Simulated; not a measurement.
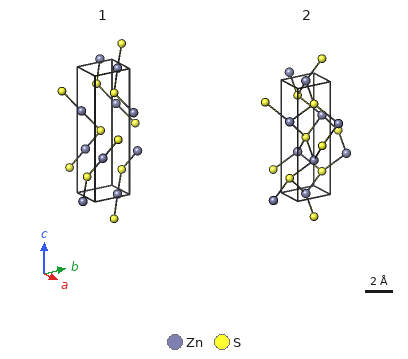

Two geometries of crystalline ZnS (a generated structure, set up in P3_221), drawn at one scale. One is the start of a relaxation, the other its converged end. Style: ball-and-stick. Shown: the cell of the calculation, slightly off an axis.

Computed with DFT PBE+D3(BJ), scalar-relativistic, plane waves, PAW. (plane-wave cutoff 420 eV; k-point mesh 12 × 12 × 4; occupations gaussian; smearing width 0.02 eV; no spin polarisation; cell and atoms relaxed; force threshold 0.01 eV/Å; at most 60 steps)

Question: Which of the two is the end point?

Answer: Structure 2 is the relaxed one. Case: Hg → Zn, O → S on all its sites, cell and atoms relaxed. The largest moves relative to the cell, 1.01 Å, are those of Zn atoms. By element the largest moves are Zn 1.01 Å, S 0.20 Å. Cell: a = b 4.002 → 3.748 Å (−6.4 %), c 9.659 → 8.646 Å (−10.5 %). Volume −21.5 %. Near-neighbour distances that change, for instance: S–Zn 3.185 → 2.364 Å, S–Zn 2.233 → 2.364 Å. New near contacts form: S–Zn (3.19 → 2.36 Å). Among the angles between lasting bonds that change: S–Zn–S 178.3° → 133.3°, Zn–S–Zn 107.3° → 133.3°. The space group (tolerance 0.01 Å) goes from P3_221 (No. 154) to P6_222 (No. 180). After 8 accepted moves (10 points after the start) the energy has fallen by 245 meV per atom. Largest force component: 0.16 eV/Å at the start, 0.00021 eV/Å at the end. Pressure: −4.77 GPa at the start and 0.00 GPa at the end. At 2 points the geometry stayed and the basis and grid were re-selected for the new cell (energy shift of 1.3 meV per atom at most each time).

Cost: the PBE+D3(BJ) cell relaxation behind this (6 atoms in its input) took 6.2 min (wall time) on one thread of Arm Neoverse V1, with a peak memory of 0.53 GiB. The command was `dft run input.yaml --threads 1 --pin off --max-ram 2560MiB --backend cpu --events-out ev --progress --plain --runs-dir out`. The host was shared, so the time is rough. The program was a development build.
